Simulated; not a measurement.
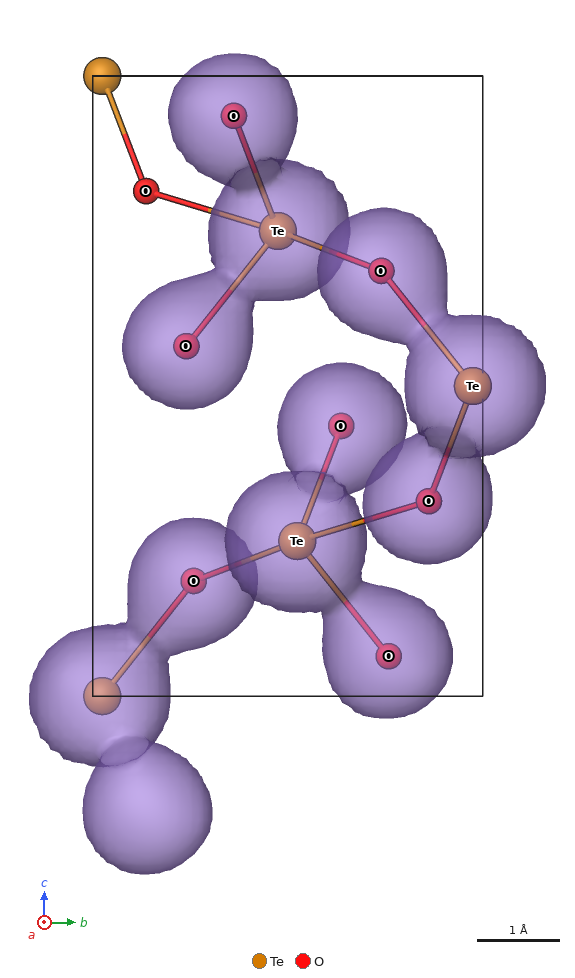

Figure. TeO2. Isosurface of the valence electron density at 0.8 e/Å³ (purple), seen along the a axis. Sticks mark near contacts.

Space group P4₁2₁2; a cell that goes back to a database of computed crystals (as listed there, or changed since), not necessarily the ambient phase; started from the database structure prototype, which need not be the ambient phase; changed on purpose from its base cell (hydrostatic strain -1.0%).

All numbers below come from DFT, r2SCAN, plane waves, PAW.

In a PAW calculation such maps are meaningful between the atoms, not at the nuclei.

```
CELL_PARAMETERS angstrom
4.79605 0.00000 0.00000
0.00000 4.79605 0.00000
0.00000 0.00000 7.62690
ATOMIC_POSITIONS crystal
Te 0.97516 0.97516 0.50000
Te 0.52484 0.47516 0.75000
Te 0.47516 0.52484 0.25000
Te 0.02484 0.02484 0.00000
O 0.74070 0.86239 0.31432
O 0.25930 0.13761 0.81432
O 0.86239 0.74070 0.68568
O 0.36239 0.75930 0.06432
O 0.13761 0.25930 0.18568
O 0.24070 0.63761 0.43568
O 0.75930 0.36239 0.93568
O 0.63761 0.24070 0.56432
```

> How is the density connected at this value?

At this value the density breaks into separate islands; it holds about 75 % of the electrons treated as valence. It bridges the shortest Te–O (1.89 Å) contacts, where the density stays above the isovalue. It is pinched off along the shortest Te–O (2.12 Å) contacts. On the grid the lowest density along these lines, outside the cores, is 1 e/Å³ (Te–O, 1.89 Å) and 0.63 e/Å³ (Te–O, 2.12 Å).

> Does the calculation give a band gap?

It is gapped, with a Kohn–Sham gap of 3.5 eV at the computed k-points, an upper bound to the gap of this method.

Time and hardware: the r2SCAN single point behind this (12 atoms in its input) needed 12 s of wall time on one NVIDIA H100 GPU, with 2 threads of AMD EPYC 7R13 (Zen 3). The host was shared, and the program was a development build.
